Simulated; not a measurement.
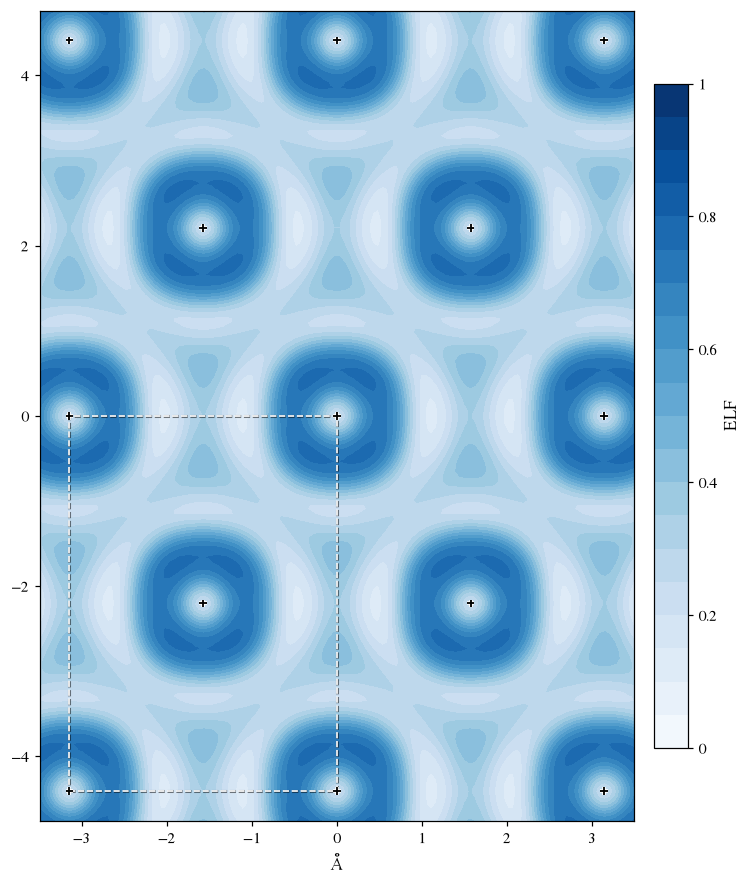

The electron localisation function on a plane through atoms (crosses mark nuclei in the plane).

Level of theory: DFT PBE, scalar-relativistic, plane waves, PAW.

Candidates:
A. ZnSe, a = 4.01 Å, b = 4.01 Å, c = 5.67 Å, α = 90.00°, β = 90.00°, γ = 90.00°. Space group Imm2; changed on purpose from its base cell (atom 1 (Zn) moved by (-0.300, +0.000) A along x and z); not relaxed (largest force 1.6 eV/Å); computed pressure about 4 GPa in this cell.
B. SiC, a = 3.08 Å, b = 3.08 Å, c = 5.05 Å, α = 90.00°, β = 90.00°, γ = 120.00°. Space group P6₃mc; not relaxed (largest force 0.8 eV/Å); computed pressure about 4 GPa in this cell.
C. Mo, a = 3.14 Å, b = 4.41 Å, c = 4.48 Å, α = 90.00°, β = 90.00°, γ = 90.00°. Space group Fmmm; changed on purpose from its base cell (strain +0.0150 x Voigt [0, 0, 0, 0, 1, 0], atoms carried along); computed pressure about 5 GPa in this cell; computed without spin polarisation.

Which system is this?

Answer. Candidate C: Mo on the (001) plane of the conventional cell, which holds Mo. Mo–Mo (2.71 Å): the ELF is about 0.30 at the midpoint; no localised pair shows between them.

Cost: 3 timed runs behind this (PBE single point) took 2.6 to 6.9 s of wall time each, on 1 to 2 threads of AMD EPYC 9R45 (Zen 5) or Arm Neoverse V1. Launch command of the longest: `dft run input.yaml --threads 1 --pin off --max-ram 2560MiB --backend cpu --events-out ev --progress --plain --runs-dir out`. The hosts were shared, so the times are rough. The program was a development build.
